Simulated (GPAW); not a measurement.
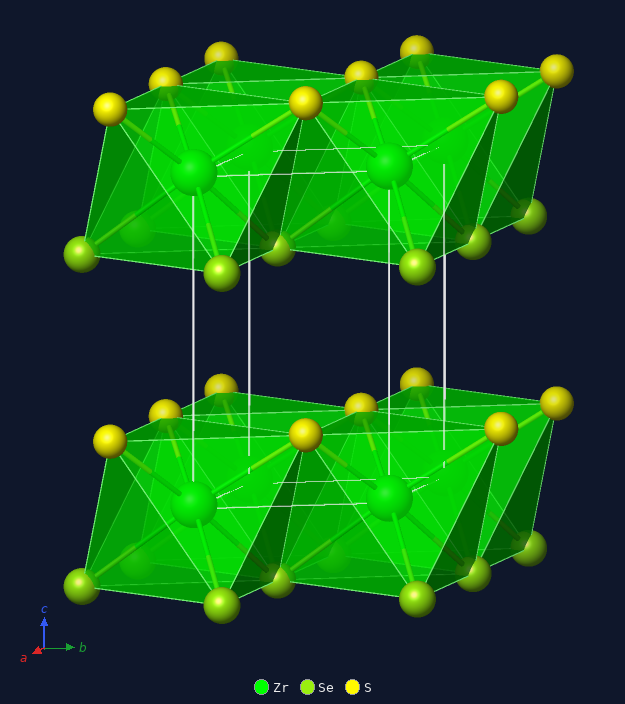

ZrSeS, space group P3m1 (No. 156), a = 3.750 Å, b = 3.750 Å, c = 6.235 Å, α = 90.00°, β = 90.00°, γ = 120.00°. Drawn in the polyhedral manner and seen slightly off an axis. The conventional unit cell is drawn as a box. A few atoms beyond the faces are included. The cell is a structure listed in the Materials Project. It needn't be the stable form of this composition.

One fixed geometry was run with a growing Hubbard U on Zr d. Alike in all runs: GPAW 26.7.0; functional PBEsol; potentials PAW data sets generated in the run's folder for this functional; cutoff 600 eV; k mesh 7 × 7 × 4 on the run's cell of 3 atoms; occupations fermi-dirac, width 0.05 eV; no spin polarisation; no spin-orbit coupling.

| U (eV) | gap (eV) | pressure (GPa) |
| --- | --- | --- |
| 0 | 0.62 | -2.6 |
| 1 | 0.76 | -1.8 |
| 2 | 0.91 | -1.0 |
| 3 | 1.06 | -0.1 |
| 4 | ? | ? |
| 6 | 1.55 | 2.6 |
| 8 | 1.85 | 4.4 |

### What would you expect at U = 4 eV?

At U = 4 eV the run gave a gap of 1.22 eV and a pressure of 0.8 GPa. A straight line between the neighbouring rows gives 1.22 eV, which is close.

Total energies at different U can't be compared. Gaps are the least found among the computed k-points, which can miss the band edges.

Caveat: GGAs such as PBE, without a dispersion term, bind van der Waals layers too weakly, while LDA tends to overbind them.

Wall times with 3 atoms in the input: PBEsol band structure, 2 min; PBEsol+U band structure (6 runs), 2 to 2.2 min each. They ran on one thread of Arm Neoverse V1. Each time covers all that its run computed. The hosts were shared, so the times are rough.
